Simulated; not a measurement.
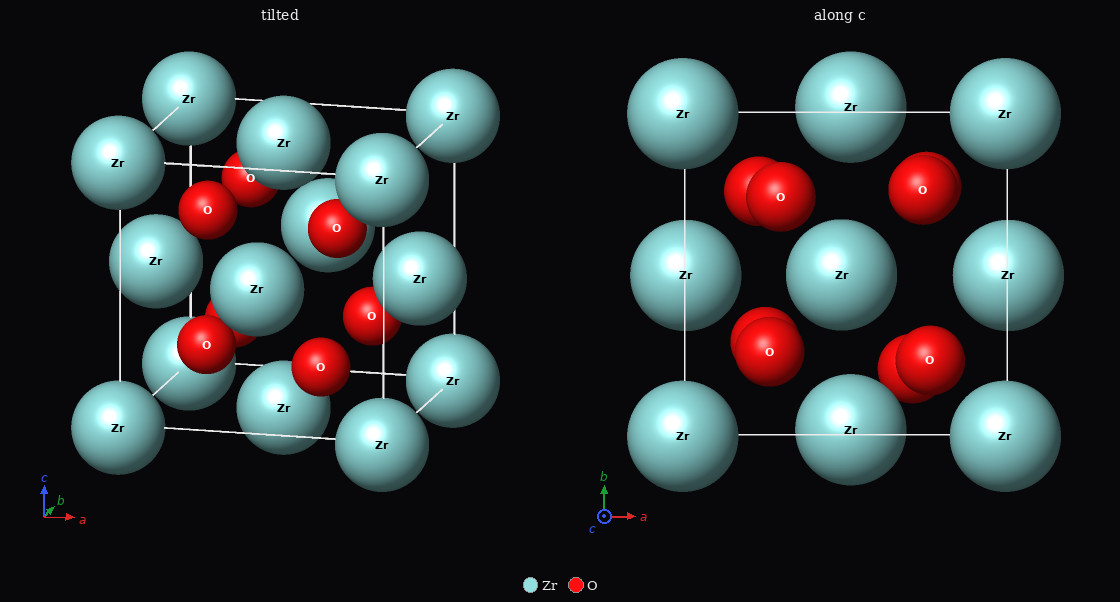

Spheres-only drawing of the structure, looking slightly off an axis and along the c axis. The frame is the simulation cell; atoms at its boundary are shown with their periodic copies.

The run was set up as follows:
```yaml
crystal:
  lattice:
    - [5.07, 0.0, 0.0]
    - [0.0, -5.07, 0.0]
    - [0.0, 0.0, -5.07]
  atoms:
    - { symbol: Zr, position: [0.003784486, 0.493693163, 0.4983304861] }
    - { symbol: Zr, position: [0.5153241287, 0.0153449985, 0.541516822] }
    - { symbol: Zr, position: [0.4865906513, 0.4953109661, -0.0230467774] }
    - { symbol: Zr, position: [-0.0056060338, -0.0049501322, -0.0093492147] }
    - { symbol: O, position: [0.2500399889, 0.2883426219, 0.2495501913] }
    - { symbol: O, position: [0.7499248307, 0.7691204445, 0.2731060566] }
    - { symbol: O, position: [0.7616985903, 0.2301322884, 0.7353777956] }
    - { symbol: O, position: [0.2985611535, 0.7372306159, 0.7737731033] }
    - { symbol: O, position: [0.7394478639, 0.7588695078, 0.7442728367] }
    - { symbol: O, position: [0.2635859558, 0.2571395669, 0.7657412621] }
    - { symbol: O, position: [0.2301894274, 0.7546212894, 0.2358354046] }
    - { symbol: O, position: [0.7064589573, 0.2051446699, 0.2148920337] }
basis:
  ecutwfc: 420
kpoints:
  mp_grid: { grid: [6, 6, 6] }
hamiltonian:
  xc: pbe
scf:
  occupations: { method: gaussian, width: 0.05 }
output:
  forces: true
  stress: true
  eigenvalues: true
```
Run as:
```sh
dft run input.yaml --threads 1 --pin off --max-ram 2560MiB --backend cpu --events-out ev --progress --plain --runs-dir out
```

Computational set-up: DFT PBE, scalar-relativistic, plane waves, PAW, a cutoff energy of 420 eV, a 6×6×6 mesh of k-points, Gaussian smearing of 0.05 eV, no spin polarisation.

### What does the calculation say: metal or gapped?

A semiconductor at this level, with a gap of 2.73 eV on the k-mesh (the true edges may lie between mesh points, so the gap can be somewhat smaller).

### Which way would the volume go on relaxing?

The computed pressure is 18.3 GPa (compressed: it would expand). The stress isn't hydrostatic: its largest component is 21.6 GPa.

The structure comes from a structure as deposited in the Crystallography Open Database. The cell was then strained or its atoms displaced on purpose. It went into a calculation with the program.

At this level of theory the run's own cell isn't at rest (compressed, at 18 GPa and forces up to 6.8 eV/Å), so its distances can differ from those at equilibrium, the more so the softer the solid.

Time and hardware: the PBE single point behind this (12 atoms in its input) took 68 s (wall time) on one thread of Arm Neoverse V2, with a peak memory of 0.78 GiB. The host was shared, so the time is rough. The program was a development build.
